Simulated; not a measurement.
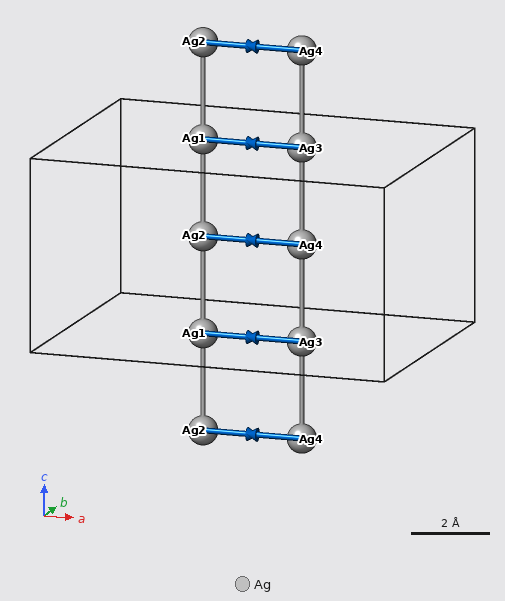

This is a relaxation of a wire of composition Ag. The starting structure is drawn; blue arrows show the displacements (the part carried along by the change of the cell is left out), magnified 30 times.

A ball-and-stick model of the cell of the calculation, with the vacuum cut short, seen slightly off an axis.

Case: ladder chain of atoms.

These are results of DFT PBEsol, scalar-relativistic, plane waves, PAW, not measurements.

Input
```yaml
crystal:
  lattice:
    - [11.7, 0.0, 0.0]
    - [0.0, 9.3, 0.0]
    - [0.0, 0.0, 5.1604230248]
  atoms:
    - { symbol: Ag, position: [0.3842212783, 0.5, 0.0], spin: 0.5 }
    - { symbol: Ag, position: [0.3842212783, 0.5, 0.5], spin: 0.5 }
    - { symbol: Ag, position: [0.6157787217, 0.5, 0.0], spin: 0.5 }
    - { symbol: Ag, position: [0.6157787217, 0.5, 0.5], spin: 0.5 }
basis:
  ecutwfc: 420
kpoints:
  mp_grid: { grid: [1, 1, 13] }
hamiltonian:
  xc: pbesol
scf:
  occupations: { method: gaussian, width: 0.05 }
output:
  forces: true
  stress: true
  eigenvalues: true
  populations: true
  write_density: true
  write_potential: true
  elf: true
  volumetric_format: npy
magnetization:
  spin_polarized: true
relax:
  adjacent_minimum: "off"
  f_tol: 0.01
  max_steps: 45
  cell: { fix: [a, b, alpha, beta, gamma], stress_tol: 0.03 }
```

Run as
```bash
dft run input.yaml --threads 2 --pin off --max-ram 5120MiB --backend cpu --events-out ev --progress --plain --runs-dir out
```

> Describe the change and its energy.

The energy falls by 66.7 meV per cell of the calculation in 3 accepted moves (4 points after the start). Largest force component: 0.4 eV/Å at the start, 0.0074 eV/Å at the end. The SCF was repeated once at an unchanged geometry on a basis and grid sized afresh for the cell, which shifted the energy by 0.4 meV per cell of the calculation at most. The largest moves relative to the structure's centre, 0.051 Å, are those of Ag1, Ag2, Ag3 and Ag4. Along the periodic axis the drawn cell goes c 5.160 → 5.252 Å (+1.8 %). Among the contacts that change: Ag1–Ag3 2.709 → 2.607 Å, Ag1–Ag2 2.580 → 2.626 Å. The program noted that the starting moments weren't kept. The run took 22 s on 2 threads of AMD EPYC 9R45 96-Core Processor (Zen 5), with other jobs on the host, peak memory 0.96 GiB.

Limits of the set-up: the k-point mesh may be coarse for a cell with partly filled bands.
